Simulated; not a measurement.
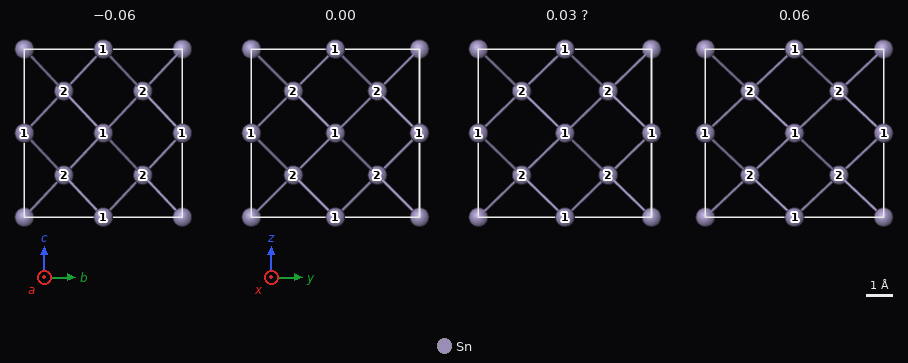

A crystal of Sn (Fd-3m): the cell is strained along y alone, with the atoms kept at their fractional coordinates. x, y and z are the Cartesian axes of the input. Style: ball-and-stick. Shown: the conventional cell (4 times the calculation's cell), along the a axis. Lengths and directions refer to the drawn axes.

All numbers below come from DFT PBEsol, scalar-relativistic, plane waves, PAW. (plane-wave cutoff 420 eV; k-point mesh 16 × 16 × 16; occupations gaussian; smearing width 0.15 eV; no spin polarisation). Energies (free energies at the smearing named) are counted from the relaxed crystal.

| strain | ΔE (meV/atom) |
| --- | --- |
| −0.060 | 25.3 |
| −0.045 | 14.0 |
| −0.030 | 6.0 |
| −0.015 | 1.4 |
| 0.000 | 0.0 |
| 0.015 | 1.6 |
| 0.030 | ? |
| 0.045 | 13.4 |
| 0.060 | 23.2 |

One row is withheld. What is its energy?

Answer. A straight line between the two neighbours gives 7.5 meV/atom. A cubic through the four nearest rows (0.000, 0.015, 0.045, 0.060) gives, with Lagrange weights, (−0.1667)(0.0) + (0.6667)(1.6) + (0.6667)(13.4) + (−0.1667)(23.2) = 6.1 meV/atom. The calculation gives 6.1 meV/atom, so the cubic is right to the digits shown and the straight line 1.4 meV/atom too high, as the curve bends upwards here.

The whole profile:

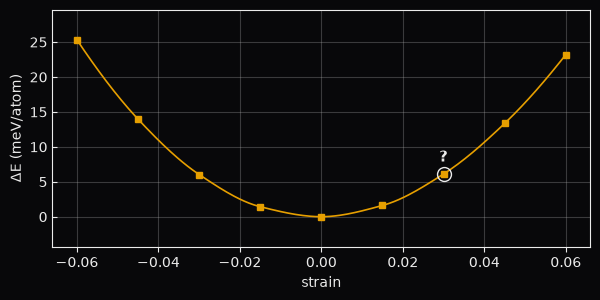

Timing: 9 of the runs behind this (PBEsol single point; inputs of 2 atoms) took 2.5 to 43 s of wall time each (median 28 s), on 1 to 2 threads of Intel Xeon 6975P-C (Granite Rapids) or Intel Xeon Platinum 8259CL (Skylake/Cascade Lake). Launch command of the longest: `dft run input.yaml --threads 1 --pin off --max-ram 2560MiB --backend cpu --events-out ev --progress --plain --runs-dir out`. The hosts were shared, so the times are rough. The program was a development build.
